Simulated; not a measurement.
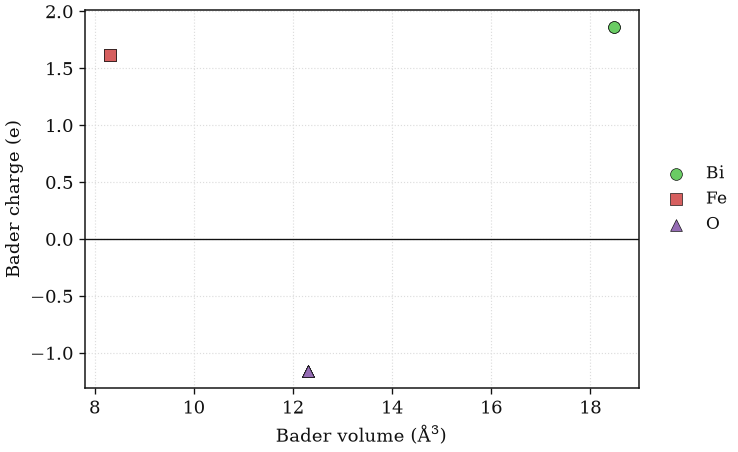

Bader charges of the atoms (positive: electrons lost), against the volumes of their basins.

Calculation on FeBiO$_{3}$, space group R3c, 10 atoms in the cell; a = 5.68 Å, b = 5.68 Å, c = 5.68 Å, α = 59.28°, β = 59.28°, γ = 59.28°.

DFT with PBE, PAW plane waves, spin-polarised, 4×4×4 k mesh.

Q: Which way does charge flow, and how much?

A: The Bader charges are Bi +1.86 e, Fe +1.62 e and O −1.16 e. Summed over the cell, Bi gives up most (3.7 e) and O takes most (6.9 e).

Q: Which atoms take the most room?

A: Bi has the largest basins, 18.5 Å³ on average, and Fe the smallest, 8.3 Å³.

This magnetic state lies 63 meV an atom above the lowest one found. The atoms aren't at rest in this cell (largest force 0.4 eV/Å), so the relaxed material can differ. Spin-orbit coupling is left out, which matters for Bi.

Time and hardware: the run behind this (10 atoms in its input) took 60 s of wall time on 2 threads (processor not recorded). The program was a development build.
